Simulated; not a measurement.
Single-point calculation of Si (part 2 of 2)

The same run, continued: Si (54 atoms in the cell); DFT PBE, scalar-relativistic, plane waves, PAW, no spin polarisation; cutoff 420 eV, 2×2×2 k-mesh, Gaussian smearing of 0.01 eV. The structure derives from an entry of the Crystallography Open Database.

### Output, continued
```
  k-point 0: bands = ["-5.8026", "-4.4529", "-4.4529", "-4.4529", "-4.4529", "-4.4529", "-4.4529", "-4.4529", "-4.4529", "-3.9332", "-3.9332", "-3.9332", "-3.9332", "-3.9332", "-3.9332", "-2.6070", "-2.6070", "-2.6070", "-2.6070", "-2.6070", "-2.6070", "-2.6070", "-2.6070", "-2.6070", "-2.6070", "-2.6070", "-2.6070", "-0.7024", "-0.7024", "-0.7024", "-0.7024", "-0.7024", "-0.7024", "-0.7024", "-0.7024", "-0.7024", "-0.7024", "-0.7024", "-0.7024", "0.7420", "0.7420", "0.7420", "0.7420", "0.7420", "0.7420", "0.7420", "0.7420", "1.0205", "1.0205", "1.0205", "1.0205", "1.0205", "1.0205", "1.7016", "1.7016", "1.7016", "1.7016", "1.7016", "1.7016", "1.7016", "1.7016", "1.7016", "1.7016", "1.7016", "1.7016", "3.6447", "3.6447", "3.6447", "3.6447", "3.6447", "3.6447", "3.6447", "3.6447", "3.6447", "3.6447", "3.6447", "3.6447", "3.9428", "3.9428", "3.9428", "3.9428", "3.9428", "3.9428", "3.9428", "3.9428", "3.9428", "3.9428", "3.9428", "3.9428", "5.0298", "5.0298", "5.0298", "5.0298", "5.0298", "5.0298", "5.0298", "5.0298", "5.0298", "5.0298", "5.0298", "5.0298", "5.0298", "5.0298", "5.0298", "5.0298", "6.0140", "6.0140", "6.0140", "6.7674", "6.7674", "6.7674", "6.7674", "6.7674", "6.7674", "7.5967", "7.5967", "7.5967", "7.5967", "7.5967", "7.5967", "7.5967", "7.5967", "7.5967", "7.5967", "7.5967", "7.5967", "7.6985", "7.6985", "7.6985", "7.6985", "7.6985", "7.6985", "7.6985", "7.6985", "8.0310", "8.0310", "8.0310", "8.0310", "8.0310", "8.0310", "8.5627", "8.5627", "8.5627", "9.1335", "9.5107", "9.5107", "9.5107", "9.5107", "9.5107", "9.5107", "9.5107", "9.5107", "9.5107", "9.5107", "9.5107", "9.5107", "9.5107", "9.5107", "9.5107", "9.5107", "11.7880", "11.7880"]
  k-point 1: bands = ["-5.4480", "-5.4480", "-4.5275", "-4.5275", "-4.5275", "-4.5275", "-4.5275", "-4.5275", "-3.7396", "-3.7396", "-3.7396", "-3.7396", "-3.7396", "-3.7396", "-3.5248", "-2.7935", "-2.7935", "-2.7935", "-2.7935", "-2.7935", "-2.7935", "-2.5978", "-2.5978", "-2.5978", "-2.5978", "-2.5978", "-2.5978", "-0.8566", "-0.7685", "-0.7685", "-0.7685", "-0.7685", "-0.7685", "-0.7685", "-0.5065", "-0.5065", "-0.5065", "-0.5065", "-0.5065", "-0.5065", "0.0722", "0.0722", "0.0722", "0.0722", "0.0722", "0.0722", "1.6082", "1.6082", "1.6082", "1.6082", "1.6082", "1.6082", "2.0873", "2.0873", "2.0873", "2.0873", "2.0873", "2.0873", "2.4625", "2.4625", "2.4625", "2.4625", "2.4625", "2.4625", "3.0199", "3.0199", "3.0199", "3.0199", "3.0199", "3.0199", "3.3148", "3.3148", "3.3148", "3.3148", "3.3148", "3.3148", "3.5098", "3.5098", "3.5098", "3.5098", "3.5098", "3.5098", "3.6482", "3.6482", "4.0512", "4.0512", "4.0512", "4.0512", "4.0512", "4.0512", "4.3032", "4.3032", "4.3032", "4.3032", "4.3032", "4.3032", "4.7391", "4.7391", "4.7391", "4.7391", "4.7391", "4.7391", "4.8336", "4.8336", "5.5722", "5.5722", "5.5722", "5.5722", "7.1056", "7.1056", "7.1056", "7.1056", "7.1056", "7.1056", "7.4729", "7.9771", "7.9771", "7.9771", "7.9771", "7.9771", "7.9771", "8.2910", "8.2910", "8.4330", "8.4330", "8.4330", "8.4330", "8.4330", "8.4330", "8.7317", "8.7317", "8.7317", "8.7317", "8.7317", "8.7317", "9.1986", "9.1986", "9.1986", "9.1986", "9.3574", "9.3574", "9.3752", "9.3752", "9.3752", "9.3752", "9.3752", "9.3752", "9.5252", "9.5252", "9.5252", "9.5252", "9.5252", "9.5252", "10.0121", "10.0121", "10.0121", "10.0121", "10.0121", "10.0121", "10.0913", "10.0913", "10.0913"]
  k-point 2: bands = ["-5.3272", "-5.3272", "-4.8709", "-4.8709", "-4.8709", "-4.8709", "-3.5575", "-3.5575", "-3.5575", "-3.5575", "-3.5575", "-3.5575", "-3.5575", "-3.5575", "-3.3651", "-3.3651", "-3.3651", "-3.3651", "-3.3651", "-3.3651", "-3.3651", "-3.3651", "-1.7352", "-1.7352", "-1.6221", "-1.6221", "-1.6221", "-1.6221", "-1.6221", "-1.6221", "-1.6221", "-1.6221", "-0.5122", "-0.5122", "-0.5122", "-0.5122", "-0.5122", "-0.5122", "-0.5122", "-0.5122", "0.4031", "0.4031", "0.4031", "0.4031", "0.4031", "0.4031", "0.4031", "0.4031", "2.3141", "2.3141", "2.3141", "2.3141", "2.4519", "2.4519", "2.4519", "2.4519", "2.4519", "2.4519", "2.4519", "2.4519", "2.5216", "2.5216", "2.5216", "2.5216", "2.5216", "2.5216", "2.5216", "2.5216", "3.2173", "3.2173", "3.2800", "3.2800", "3.2800", "3.2800", "3.2800", "3.2800", "3.2800", "3.2800", "3.6545", "3.6545", "3.6545", "3.6545", "3.7685", "3.7685", "3.7685", "3.7685", "3.7685", "3.7685", "3.7685", "3.7685", "3.9570", "3.9570", "4.2712", "4.2712", "4.2712", "4.2712", "4.2712", "4.2712", "4.2712", "4.2712", "4.8474", "4.8474", "4.8474", "4.8474", "5.4561", "5.4561", "5.4561", "5.4561", "6.7615", "6.7615", "7.7218", "7.7218", "8.0479", "8.0479", "8.0479", "8.0479", "8.0479", "8.0479", "8.0479", "8.0479", "8.7609", "8.7609", "8.7609", "8.7609", "8.7609", "8.7609", "8.7609", "8.7609", "8.8537", "8.8537", "8.8537", "8.8537", "8.8537", "8.8537", "8.8537", "8.8537", "8.9835", "8.9835", "8.9835", "8.9835", "9.5425", "9.5425", "9.5425", "9.5425", "9.7291", "9.7291", "9.7291", "9.7291", "9.7291", "9.7291", "9.7291", "9.7291", "9.8213", "9.8213", "9.8213", "9.8213", "10.0692", "10.0692", "10.0692", "10.0692", "10.0692", "10.0692"]
```

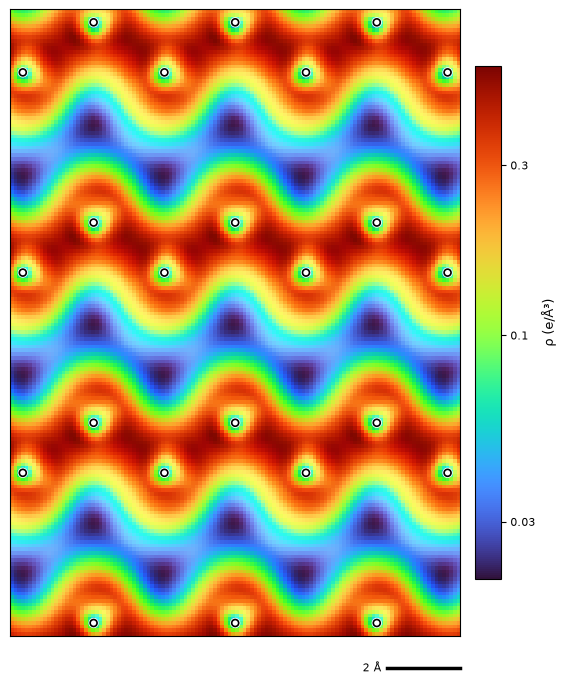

Fig. 1: Valence electron density on the (101̄) plane of the calculation cell. Circles mark the nuclei in the plane (Si). Atoms in the plane: Si. Si–Si (2.37 Å): ρ is about 0.56 e/Å³ halfway, a local maximum along the line. Away from the nuclei the density in this plane falls to 0.02 e/Å³ at its lowest. The plotted fields are those of the smooth pseudo-waves, so they aren't physical inside the PAW spheres.

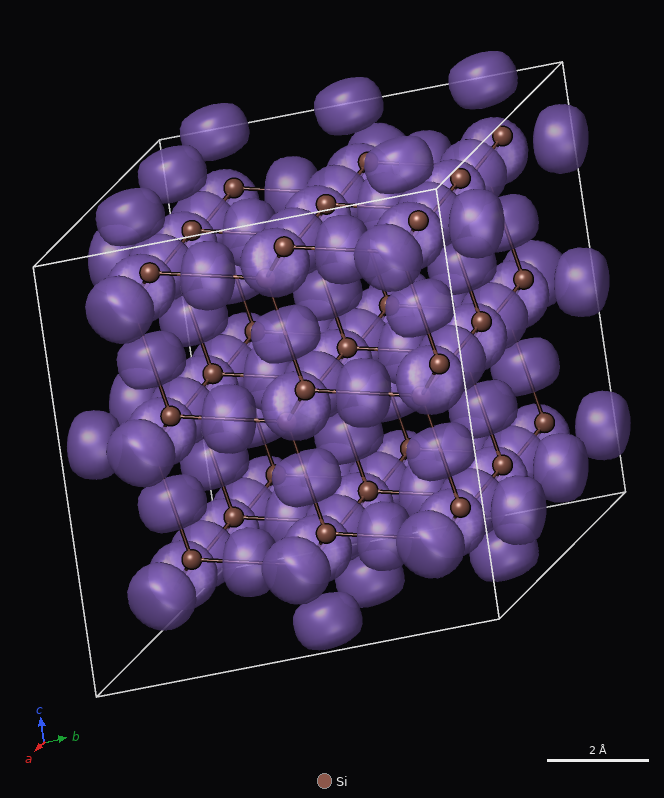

Fig. 2: Isosurface of the ELF at 0.8 (purple), seen slightly off an axis. Core shells and regions of very low density are left out. Sticks mark near contacts. The outline is the calculation cell. Values along some short contacts: Si–Si (2.37 Å): the ELF peaks at about 0.95 between the atoms, which marks a covalent bond.

Time and hardware: a run of the PBE single point behind this (54 atoms in its input) took 21 s of wall time on 8 threads of Intel Xeon at 2.5 GHz (Skylake/Cascade Lake), with a peak memory of 3.2 GiB. The command was `dft run input.yaml --threads 8 --pin off --max-ram 22528MiB --backend cpu --events-out ev --progress --plain --runs-dir out`. The host was shared, and the program was a development build.
